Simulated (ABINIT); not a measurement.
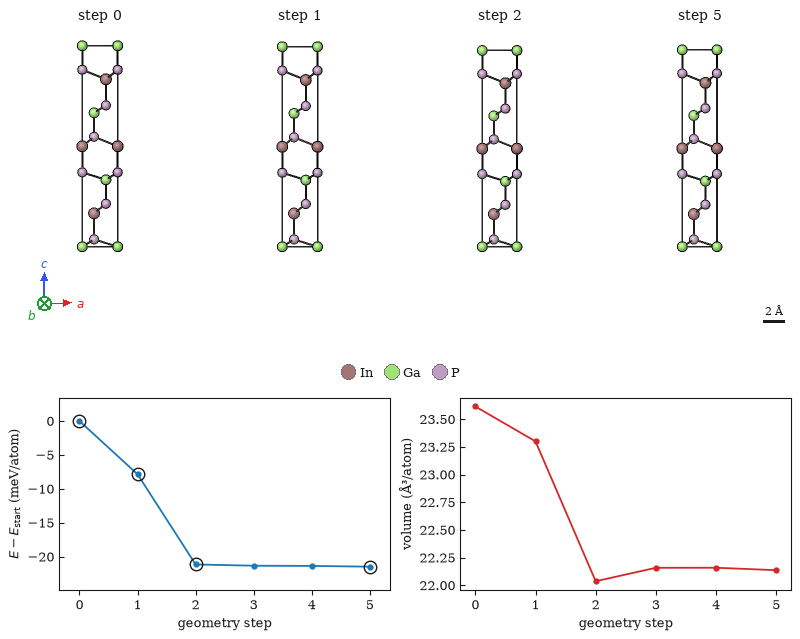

Frames of a relaxation of solid InGaP$_{2}$ (set up in R3m), marked on the history of the run. Style: ball-and-stick. Shown: the conventional cell (3 times the calculation's cell), along the b axis. Lengths and directions refer to the drawn axes.

The run lets cell and atoms move.

The calculation used ABINIT, Kohn-Sham DFT of a periodic cell, LDA, JTH PAW LDA v2.0.

Input file:
```
# Pseudopotentials
pp_dirpath "./"
pseudos "In.LDA_PW-JTH.xml, Ga.LDA_PW-JTH.xml, P.LDA_PW-JTH.xml"

# Structure
acell 13.2947059917 13.2947059917 13.2947059917
rprim
     0.2881731564     0.1663768494     0.9430137729
    -0.2881731564     0.1663768494     0.9430137729
     0.0000000000    -0.3327536988     0.9430137729
ntypat 3
znucl 49 31 15
natom 4
typat 1 2 3 3
xred
     0.4997530000     0.4997530000     0.4997530000
     0.9997810000     0.9997810000     0.9997810000
     0.3700420000     0.3700420000     0.3700420000
     0.8804250000     0.8804250000     0.8804250000
chkprim 0
chksymtnons 0
tolsym 1.0e-6

# Plane-wave basis
ecut 22.0
pawecutdg 44.0

# k points
kptopt 1
ngkpt 6 6 6
nshiftk 1
shiftk 0.0 0.0 0.0

# Exchange and correlation
ixc 7

# Bands and occupations
nband 22
occopt 3
tsmear 0.05 eV

# SCF cycle
nstep 100
tolvrs 1.0e-9

# Output
iomode 3
prtwf 0
prtden 0
prteig 0
prtebands 0
enunit 1
prtvol 2

# Relaxation
ionmov 2
ntime 60
tolmxf 0.0002
optcell 2
dilatmx 1.08
ecutsm 0.5
```

Launched with:
```bash
abinit run.abi > log 2>&1
```

Question: Describe the path.

Answer: The run was cut off at its time limit before it had confirmed the relaxation, so the last structure need not be the relaxed one. The atom that moves furthest relative to the cell is the In atom (0.008 Å along −c). Largest moves by element: In 0.008 Å, Ga 0.005 Å, P 0.003 Å. The volume changes by −6.3 %, with a = b 4.055 → 3.967 Å (−2.2 %), c 19.903 → 19.491 Å (−2.1 %). Some distances before and after: In–P 2.582 → 2.520 Å, Ga–P 2.454 → 2.399 Å, In–P 2.523 → 2.473 Å, Ga–P 2.376 → 2.328 Å. The space group stays R3m (No. 160). After 5 geometry steps the energy has fallen by 21.5 meV per atom. The largest force component goes from 0.066 to 0.017 eV/Å. The pressure goes from −4.38 to −0.01 GPa. From step 0 to 1: volume −1.3 %, energy −7.8 meV per atom. From step 1 to 2: volume −5.4 %, energy −13.3 meV per atom. From step 2 to 5: volume +0.5 %, energy −0.3 meV per atom.

```json
{"step": "0", "E − E(0), meV/atom": "0.00", "largest force component, eV/Å": "0.0662", "pressure, GPa": "-4.38", "volume, Å³/atom": "23.615"}
{"step": "1", "E − E(0), meV/atom": "-7.85", "largest force component, eV/Å": "0.0468", "pressure, GPa": "-3.57", "volume, Å³/atom": "23.300"}
{"step": "2", "E − E(0), meV/atom": "-21.14", "largest force component, eV/Å": "0.0872", "pressure, GPa": "0.41", "volume, Å³/atom": "22.037"}
{"step": "3", "E − E(0), meV/atom": "-21.33", "largest force component, eV/Å": "0.0714", "pressure, GPa": "-0.03", "volume, Å³/atom": "22.159"}
{"step": "4", "E − E(0), meV/atom": "-21.36", "largest force component, eV/Å": "0.0630", "pressure, GPa": "-0.04", "volume, Å³/atom": "22.159"}
{"step": "5", "E − E(0), meV/atom": "-21.47", "largest force component, eV/Å": "0.0173", "pressure, GPa": "-0.01", "volume, Å³/atom": "22.137"}
```

The LDA cell relaxation behind this (4 atoms in its input) was stopped at its time limit after 57 min of wall time on one thread of Intel Xeon at 2.5 GHz (Skylake/Cascade Lake). The host was shared with other jobs, which can slow a run.
